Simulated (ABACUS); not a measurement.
# HgS: band-structure run

The run: band-structure run of HgS (F-43m, 2 atoms in the cell). Method and program: Kohn-Sham DFT of a periodic cell, PBE, PseudoDojo NC SR 0.5 PBE stringent, no spin polarisation (ABACUS 3.10.1).

The structure derives from an entry of the Crystallography Open Database. It belongs to a series of runs on one base structure; here: bands on the converged density.

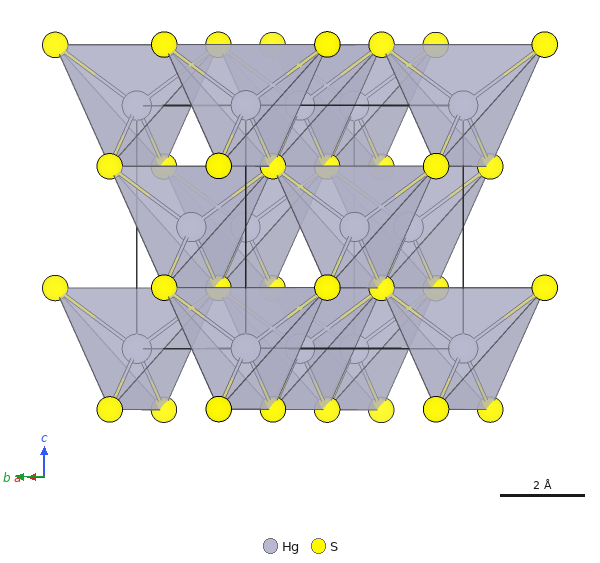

Fig. 1: The input geometry (polyhedral view of the cell 4 times as large as that of the calculation, set on its symmetry axes, seen at an oblique angle; polyhedra are completed across the faces of the cell).

### Key numbers

| quantity | value |
| --- | --- |
| outcome | converged |
| space group (tolerance 0.01 Å) | F-43m (216) |
| electrons treated | 26 |
| Fermi energy of the self-consistent step | 8.414 eV |
| hardware | 4 threads of Intel Xeon (Granite Rapids), 16 GiB of memory available, shared host |
| wall time | 10 s (CPU time 41 s) |
| peak memory | 0.56 GiB |

Spin–orbit coupling is left out, which matters for Hg.

### Input file
```
INPUT_PARAMETERS
suffix              HgS
calculation         nscf
basis_type          pw
pseudo_dir          ./
symmetry            -1
dft_functional      pbe
ecutwfc             89.0
pseudo_rcut         10
nspin               1
nbands              23
ks_solver           dav
smearing_method     fd
smearing_sigma      0.00367493
scf_thr             1e-08
scf_nmax            100
mixing_type         broyden
mixing_beta         0.7
init_chg            file
pw_diag_thr         1e-07
out_band            1
kpar                4
```

### File STRU
```
ATOMIC_SPECIES
Hg 200.5920 Hg.upf
S 32.0600 S.upf

LATTICE_CONSTANT
1.8897261246

LATTICE_VECTORS
0.0000000000 2.9258500000 2.9258500000
2.9258500000 0.0000000000 2.9258500000
2.9258500000 2.9258500000 0.0000000000

ATOMIC_POSITIONS
Direct

Hg
0.0
1
0.0000000000 0.0000000000 0.0000000000 1 1 1

S
0.0
1
0.7500000000 0.7500000000 0.7500000000 1 1 1
```

### File KPT
```
K_POINTS
12
Line
0.00000000 0.00000000 0.00000000 10 // G
0.50000000 0.00000000 0.50000000 10 // X
0.50000000 0.25000000 0.75000000 10 // W
0.37500000 0.37500000 0.75000000 10 // K
0.00000000 0.00000000 0.00000000 10 // G
0.50000000 0.50000000 0.50000000 10 // L
0.62500000 0.25000000 0.62500000 10 // U
0.50000000 0.25000000 0.75000000 10 // W
0.50000000 0.50000000 0.50000000 10 // L
0.37500000 0.37500000 0.75000000 1 // K
0.62500000 0.25000000 0.62500000 10 // U
0.50000000 0.00000000 0.50000000 1 // X
```

Run as:
```bash
OMP_NUM_THREADS=1 mpirun -np 4 abacus > log
```

### Log
```
ABACUS v3.10.1

               Atomic-orbital Based Ab-initio Computation at UStc

 ------------------------------------------------------------------------------------

 READING GENERAL INFORMATION
                           global_out_dir = OUT.HgS/
                           global_in_card = INPUT
                               pseudo_dir = ./
                              orbital_dir =
                                    DSIZE = 4
                                    GSIZE = 1

 READING UNITCELL INFORMATION
                                    ntype = 2
                  lattice constant (Bohr) = 1.88973
              lattice constant (Angstrom) = 1

 READING ATOM TYPE 1
                               atom label = Hg
                      L=0, number of zeta = 1
                      L=1, number of zeta = 1
                      L=2, number of zeta = 1
             number of atom for this type = 1

 READING ATOM TYPE 2
                               atom label = S
                      L=0, number of zeta = 1
                      L=1, number of zeta = 1
                      L=2, number of zeta = 1
             number of atom for this type = 1

                        TOTAL ATOM NUMBER = 2
DIRECT COORDINATES
    atom                   x                   y                   z     mag                  vx                  vy                  vz
taud_Hg1            0.0000000000        0.0000000000        0.0000000000  0.0000        0.0000000000        0.0000000000        0.0000000000
taud_S1            0.7500000000        0.7500000000        0.7500000000  0.0000        0.0000000000        0.0000000000        0.0000000000

                          Volume (Bohr^3) = 338.051
                             Volume (A^3) = 50.094

 Lattice vectors: (Cartesian coordinate: in unit of a_0)
                   +0            +2.92585            +2.92585
             +2.92585                  +0            +2.92585
             +2.92585            +2.92585                  +0
 Reciprocal vectors: (Cartesian coordinate: in unit of 2 pi/a_0)
            -0.170891           +0.170891           +0.170891
            +0.170891           -0.170891           +0.170891
            +0.170891           +0.170891           -0.170891
 The esolver type has been set to : ksdft_pw

                PAO radial cut off (Bohr) = 10

 Read in pseudopotential file is Hg.upf
                     pseudopotential type = NC
          exchange-correlation functional = PBE
                 nonlocal core correction = 1
                        valence electrons = 20
                                     lmax = 3
                           number of zeta = 4
                     number of projectors = 7
                           L of projector = 0
                           L of projector = 0
                           L of projector = 1
                           L of projector = 1
                           L of projector = 2
                           L of projector = 2
                           L of projector = 3
                PAO radial cut off (Bohr) = 10

 Read in pseudopotential file is S.upf
                     pseudopotential type = NC
          exchange-correlation functional = PBE
                 nonlocal core correction = 1
                        valence electrons = 6
                                     lmax = 2
                           number of zeta = 2
                     number of projectors = 6
                           L of projector = 0
                           L of projector = 0
                           L of projector = 1
                           L of projector = 1
                           L of projector = 2
                           L of projector = 2
     initial pseudo atomic orbital number = 14

 SETUP THE ELECTRONS NUMBER
            electron number of element Hg = 20
      total electron number of element Hg = 20
             electron number of element S = 6
       total electron number of element S = 6
            AUTOSET number of electrons:  = 26
                           occupied bands = 13
                                   NBANDS = 23
                                   NLOCAL = 18

%%%%%%%%%%%%%%%%%%%%%%%%%%%%%%%%%%%%%%%%%%%%%%%%%%%%%%%%%%%%%%%%%%%%%%%%%%%%%%%%%%%%%%%%%%%%%%%%%%%%%%%%%%
 Warning: the number of valence electrons in pseudopotential > 12 for Hg: [Xe] 4f14 5d10 6s2
 Pseudopotentials with additional electrons can yield (more) accurate outcomes, but may be less efficient.
 If you're confident that your chosen pseudopotential is appropriate, you can safely ignore this warning.
%%%%%%%%%%%%%%%%%%%%%%%%%%%%%%%%%%%%%%%%%%%%%%%%%%%%%%%%%%%%%%%%%%%%%%%%%%%%%%%%%%%%%%%%%%%%%%%%%%%%%%%%%%

 SETUP THE PLANE WAVE BASIS
 energy cutoff for charge/potential (unit:Ry) = 356
            fft grid for charge/potential = [ 48, 48, 48 ]
                        fft grid division = [ 1, 1, 1 ]
        big fft grid for charge/potential = [ 48, 48, 48 ]
                                     nbxx = 110592
                                     nrxx = 110592

 SETUP PLANE WAVES FOR CHARGE/POTENTIAL
                    number of plane waves = 38421
                         number of sticks = 1507

 PARALLEL PW FOR CHARGE/POTENTIAL
     PROC   COLUMNS(POT)             PW
        1           1507          38421
 --------------- sum -------------------
        1           1507          38421
                            number of |g| = 370
                                  max |g| = 32.1239
                                  min |g| = 0

----------- Double Check Mixing Parameters Begin ------------
mixing_type: broyden
mixing_beta: 0.7
mixing_gg0: 1
mixing_gg0_min: 0.1
mixing_ndim: 8
----------- Double Check Mixing Parameters End ------------

 SETUP K-POINTS
                                    nspin = 1
                                   nkstot = 102
K-POINTS DIRECT COORDINATES
 KPOINTS    DIRECT_X    DIRECT_Y    DIRECT_Z  WEIGHT
       1  0.00000000  0.00000000  0.00000000  1.0000
       2  0.05000000  0.00000000  0.05000000  1.0000
       3  0.10000000  0.00000000  0.10000000  1.0000
       4  0.15000000  0.00000000  0.15000000  1.0000
       5  0.20000000  0.00000000  0.20000000  1.0000
       6  0.25000000  0.00000000  0.25000000  1.0000
       7  0.30000000  0.00000000  0.30000000  1.0000
       8  0.35000000  0.00000000  0.35000000  1.0000
       9  0.40000000  0.00000000  0.40000000  1.0000
      10  0.45000000  0.00000000  0.45000000  1.0000
      11  0.50000000  0.00000000  0.50000000  1.0000
      12  0.50000000  0.02500000  0.52500000  1.0000
      13  0.50000000  0.05000000  0.55000000  1.0000
      14  0.50000000  0.07500000  0.57500000  1.0000
      15  0.50000000  0.10000000  0.60000000  1.0000
      16  0.50000000  0.12500000  0.62500000  1.0000
      17  0.50000000  0.15000000  0.65000000  1.0000
      18  0.50000000  0.17500000  0.67500000  1.0000
      19  0.50000000  0.20000000  0.70000000  1.0000
      20  0.50000000  0.22500000  0.72500000  1.0000
      21  0.50000000  0.25000000  0.75000000  1.0000
      22  0.48750000  0.26250000  0.75000000  1.0000
      23  0.47500000  0.27500000  0.75000000  1.0000
      24  0.46250000  0.28750000  0.75000000  1.0000
      25  0.45000000  0.30000000  0.75000000  1.0000
      26  0.43750000  0.31250000  0.75000000  1.0000
      27  0.42500000  0.32500000  0.75000000  1.0000
      28  0.41250000  0.33750000  0.75000000  1.0000
      29  0.40000000  0.35000000  0.75000000  1.0000
      30  0.38750000  0.36250000  0.75000000  1.0000
[... 72 further k points ...]

           k-point number in this process = 26
       minimum distributed K point number = 25

[... K-POINTS CARTESIAN COORDINATES: 26 rows ...]

[... K-POINTS DIRECT COORDINATES: 26 rows ...]

 SETUP PLANE WAVES FOR WAVE FUNCTIONS
     energy cutoff for wavefunc (unit:Ry) = 89
              fft grid for wave functions = [ 48, 48, 48 ]
                    number of plane waves = 5817
                         number of sticks = 433

 PARALLEL PW FOR WAVE FUNCTIONS
     PROC   COLUMNS(POT)             PW
        1            433           5817
 --------------- sum -------------------
        1            433           5817

 SETUP NONLOCAL PSEUDOPOTENTIALS IN PLANE WAVE BASIS
 Hg non-local projectors:
 projector 1 L=0
 projector 2 L=0
 projector 3 L=1
 projector 4 L=1
 projector 5 L=2
 projector 6 L=2
 projector 7 L=3
 S non-local projectors:
 projector 1 L=0
 projector 2 L=0
 projector 3 L=1
 projector 4 L=1
 projector 5 L=2
 projector 6 L=2
      TOTAL NUMBER OF NONLOCAL PROJECTORS = 43

 Init Non-Local PseudoPotential table :
 Init Non-Local-Pseudopotential done.

                                     npwx = 4816

 Make real space PAO into reciprocal space.
       max mesh points in Pseudopotential = 1001
     dq(describe PAO in reciprocal space) = 0.01
                                    max q = 1136

 number of pseudo atomic orbitals for Hg is 4
WARNING: norm of atomic wavefunction # 4 of atomic type Hg is 0.999982, renormalized

 number of pseudo atomic orbitals for S is 2
WARNING: norm of atomic wavefunction # 2 of atomic type S is 0.999996, renormalized

 -------------------------------------------
 NONSELF-CONSISTENT
 -------------------------------------------
                                 init_chg = file
 try to read charge from file
 Read in the charge density: OUT.HgS//HgS-CHARGE-DENSITY.restart

 PW ALGORITHM --------------- ION=   1  ELEC=   1--------------------------------

 k(1/102) Iter steps (avg)=15 threshold=1e-07
 k(2/102) Iter steps (avg)=14 threshold=1e-07
 k(3/102) Iter steps (avg)=12 threshold=1e-07
 k(4/102) Iter steps (avg)=12 threshold=1e-07
 k(5/102) Iter steps (avg)=13 threshold=1e-07
 k(6/102) Iter steps (avg)=17 threshold=1e-07
 k(7/102) Iter steps (avg)=17 threshold=1e-07
 k(8/102) Iter steps (avg)=16 threshold=1e-07
 k(9/102) Iter steps (avg)=14 threshold=1e-07
 k(10/102) Iter steps (avg)=14 threshold=1e-07
 k(11/102) Iter steps (avg)=15 threshold=1e-07
 k(12/102) Iter steps (avg)=14 threshold=1e-07
 k(13/102) Iter steps (avg)=14 threshold=1e-07
 k(14/102) Iter steps (avg)=15 threshold=1e-07

 k(15/102) Iter steps (avg)=13 threshold=1e-07
 k(16/102) Iter steps (avg)=13 threshold=1e-07
 k(17/102) Iter steps (avg)=15 threshold=1e-07
 k(18/102) Iter steps (avg)=15 threshold=1e-07
 k(19/102) Iter steps (avg)=16 threshold=1e-07
 k(20/102) Iter steps (avg)=17 threshold=1e-07
 k(21/102) Iter steps (avg)=18 threshold=1e-07
 k(22/102) Iter steps (avg)=17 threshold=1e-07
 k(23/102) Iter steps (avg)=17 threshold=1e-07
 k(24/102) Iter steps (avg)=17 threshold=1e-07
 k(25/102) Iter steps (avg)=15 threshold=1e-07
 k(26/102) Iter steps (avg)=16 threshold=1e-07
[... levels at 26 k points of this process ...]

 Density error is 0.00000000000
                          Error Threshold = 1.00000000000e-07
----------------------------------------------------------
     Energy           Rydberg                 eV
----------------------------------------------------------
 E_KohnSham     -353.9958087344      -4816.3600669062
 E_KS(sigma->0) -353.9955999973      -4816.3572268921
 E_Harris       -353.9958087344      -4816.3600669062
 E_band         -36.2408341823       -493.0818451519
 E_one_elec     -199.4263201899      -2713.3342857553
 E_Hartree      104.7930878828       1425.7831062203
 E_xc           -61.1850359982       -832.4651219108
 E_Ewald        -198.1771229548      -2696.3380854323
 E_entropy(-TS) -0.0004174742        -0.0056800281
 E_descf        0.0000000000         0.0000000000
 E_exx          0.0000000000         0.0000000000
 E_Fermi        0.6204575906         8.4417585989
----------------------------------------------------------

 charge density convergence is achieved
 final etot is -4816.3600669 eV
 EFERMI = 8.4417585989 eV

 STATE ENERGY(eV) AND OCCUPATIONS    NSPIN == 1
 1/26 kpoint (Cartesian) = 0.0000 0.0000 0.0000 (4813 pws)
       1       -106.047      0.0196078
       2       -54.3940      0.0196078
       3       -54.3940      0.0196078
       4       -54.3940      0.0196078
       5       -4.90669      0.0196078
       6        1.28194      0.0196078
       7        1.28194      0.0196078
       8        1.28194      0.0196078
       9        2.19517      0.0196078
      10        2.19517      0.0196078
      11        7.92448      0.0196072
      12        8.37611      0.0154511
      13        8.37611      0.0154511
      14        8.37611      0.0154511
      15        14.3790    5.27388e-54
      16        14.3790    5.27388e-54
      17        14.3790    5.27387e-54
      18        18.3417    2.00894e-88
      19        19.8314        0.00000
      20        19.8314        0.00000
      21        21.4476        0.00000
      22        21.4476        0.00000
      23        21.4476        0.00000

 2/26 kpoint (Cartesian) = 0.0000 0.017089 0.0000 (4809 pws)
       1       -106.047      0.0196078
       2       -54.3940      0.0196078
       3       -54.3940      0.0196078
       4       -54.3940      0.0196078
       5       -4.88981      0.0196078
       6        1.27966      0.0196078
       7        1.29373      0.0196078
       8        1.29373      0.0196078
       9        2.18953      0.0196078
      10        2.19899      0.0196078
      11        7.57765      0.0196078
      12        8.30829      0.0183371
      13        8.30829      0.0183371
      14        8.73950    5.07142e-05
      15        14.2029    1.78498e-52
      16        14.4552    1.14826e-54
      17        14.4552    1.14826e-54
      18        18.6092        0.00000
      19        19.4450        0.00000
      20        19.8265        0.00000
      21        21.5419        0.00000
      22        21.5419        0.00000
      23        21.5497        0.00000

 3/26 kpoint (Cartesian) = 0.0000 0.034178 0.0000 (4809 pws)
       1       -106.047      0.0196078
       2       -54.3941      0.0196078
       3       -54.3940      0.0196078
       4       -54.3940      0.0196078
       5       -4.84053      0.0196078
       6        1.27468      0.0196078
       7        1.32866      0.0196078
       8        1.32866      0.0196078
       9        2.17375      0.0196078
      10        2.21011      0.0196078
      11        7.08654      0.0196078
      12        8.11741      0.0195780
      13        8.11741      0.0195780
      14        9.27355    1.16841e-09
      15        13.7871    7.29629e-49
      16        14.6747    1.42604e-56
      17        14.6747    1.42603e-56
      18        18.6602        0.00000
      19        19.3355        0.00000
      20        19.8125        0.00000
      21        21.7460        0.00000
      22        21.8212        0.00000
      23        21.8212        0.00000

 4/26 kpoint (Cartesian) = 0.0000 0.051267 0.0000 (4805 pws)
       1       -106.047      0.0196078
       2       -54.3942      0.0196078
       3       -54.3941      0.0196078
       4       -54.3941      0.0196078
       5       -4.76295      0.0196078
       6        1.27204      0.0196078
       7        1.38538      0.0196078
       8        1.38538      0.0196078
       9        2.15147      0.0196078
      10        2.22749      0.0196078
      11        6.58782      0.0196078
      12        7.83469      0.0196077
      13        7.83469      0.0196077
      14        9.82186    2.01858e-14
      15        13.3020    1.19336e-44
      16        15.0154    1.56423e-59
      17        15.0154    1.56423e-59
      18        17.9125    1.07241e-84
      19        19.7905        0.00000
      20        20.2650        0.00000
      21        22.0307        0.00000
      22        22.2749        0.00000
      23        22.2749        0.00000

 5/26 kpoint (Cartesian) = 0.0000 0.068356 0.0000 (4805 pws)
       1       -106.047      0.0196078
       2       -54.3943      0.0196078
       3       -54.3941      0.0196078
       4       -54.3941      0.0196078
       5       -4.66377      0.0196078
       6        1.27814      0.0196078
       7        1.46127      0.0196078
       8        1.46127      0.0196078
       9        2.12960      0.0196078
      10        2.24950      0.0196078
      11        6.08435      0.0196078
      12        7.49757      0.0196078
      13        7.49757      0.0196078
      14        10.3504    5.18086e-19
      15        12.8460    1.09139e-40
      16        15.4538    2.43547e-63
      17        15.4538    2.43547e-63
      18        17.2823    3.19615e-79
      19        19.7627        0.00000
      20        21.2735        0.00000
      21        22.4831        0.00000
      22        22.8862        0.00000
      23        22.8862        0.00000

 6/26 kpoint (Cartesian) = 0.0000 0.085445 0.0000 (4801 pws)
       1       -106.047      0.0196078
       2       -54.3944      0.0196078
       3       -54.3942      0.0196078
       4       -54.3942      0.0196078
       5       -4.55205      0.0196078
       6        1.29772      0.0196078
       7        1.55208      0.0196078
       8        1.55208      0.0196078
       9        2.11953      0.0196078
      10        2.27405      0.0196078
      11        5.57408      0.0196078
      12        7.14142      0.0196078
      13        7.14142      0.0196078
      14        10.8220    4.14714e-23
      15        12.4641    2.26501e-37
      16        15.9702    7.97062e-68
      17        15.9702    7.97061e-68
      18        16.8318    2.61596e-75
      19        19.7316        0.00000
      20        22.1221        0.00000
      21        23.2710        0.00000
      22        23.6242        0.00000
      23        23.6242        0.00000

[... levels at 20 further k points ...]

 --------------------------------------------
 !FINAL_ETOT_IS -4816.360066906152 eV
 --------------------------------------------

 Output bands in file: OUT.HgS/BANDS_1.dat
```
